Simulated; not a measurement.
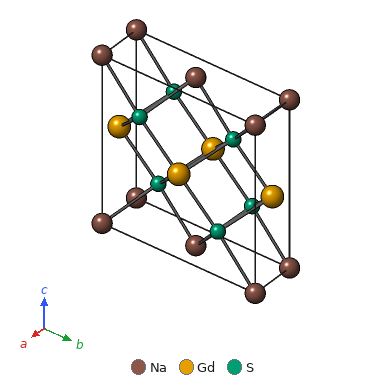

The figure gives a ball-and-stick picture of the atoms, viewed slightly off an axis. The cell (the run's own, in a reduced setting) is outlined; an atom on or near a face, edge or corner is repeated at each equivalent position.

```cif
data_structure
_symmetry_space_group_name_H-M 'P 1'
_symmetry_Int_Tables_number 1
_cell_length_a 3.9878
_cell_length_b 6.9071
_cell_length_c 6.9874
_cell_angle_alpha 109.239
_cell_angle_beta 90.000
_cell_angle_gamma 90.000
_cell_volume 181.71
loop_
_atom_site_label
_atom_site_type_symbol
_atom_site_fract_x
_atom_site_fract_y
_atom_site_fract_z
_atom_site_occupancy
Na1 Na 0.00000 0.00000 0.00000 1
Na2 Na 0.50000 0.50000 0.00000 1
Gd1 Gd 0.50000 0.00000 0.50000 1
Gd2 Gd 0.00000 0.50000 0.50000 1
S1 S 0.00000 0.75528 0.26584 1
S2 S 0.50000 0.25528 0.26584 1
S3 S 0.50000 0.74472 0.73416 1
S4 S 0.00000 0.24472 0.73416 1
```

Run with an electronic-structure code, DFT, PAW plane waves, PBE and these settings: cutoff 420 eV, k-points about 0.37 Å⁻¹ apart, Fermi-Dirac smearing of 0.063 eV, collinear spins.

**Which magnetic order comes out?**

In the lowest state found: antiferromagnetic (within this cell). Site moments: 1 Gd +6.9 μB and 1 Gd −6.9 μB. The net spin moment of the whole cell is 0.0 μB.

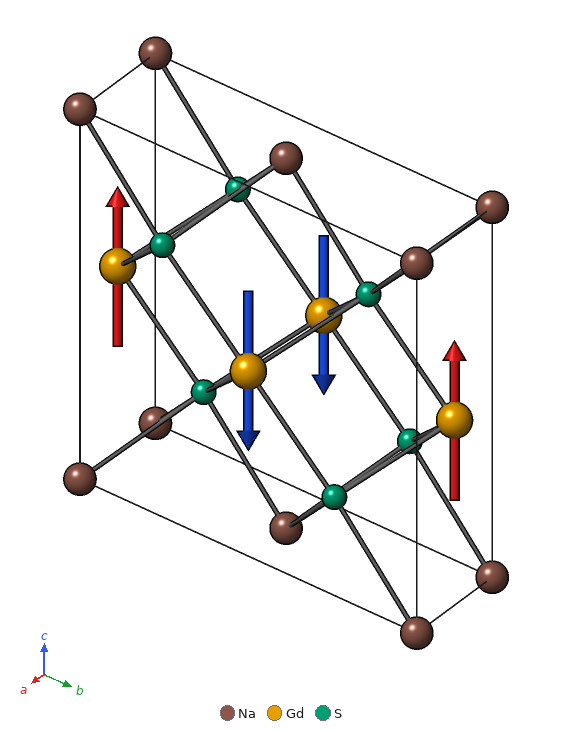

Arrows are the site magnetic moments above 0.25 μB (those induced on non-metal atoms are left out); longer means larger, and red and blue are up and down (without spin-orbit coupling the axis itself is arbitrary).

Where the cell comes from: a measured structure from the Crystallography Open Database, scaled to 98.1 % of the listed volume. No relaxation was applied. It was the input of a calculation with the program.

Timing: the run behind this (8 atoms in its input) took 2.8 min on one thread (processor not recorded). The program was a development build.
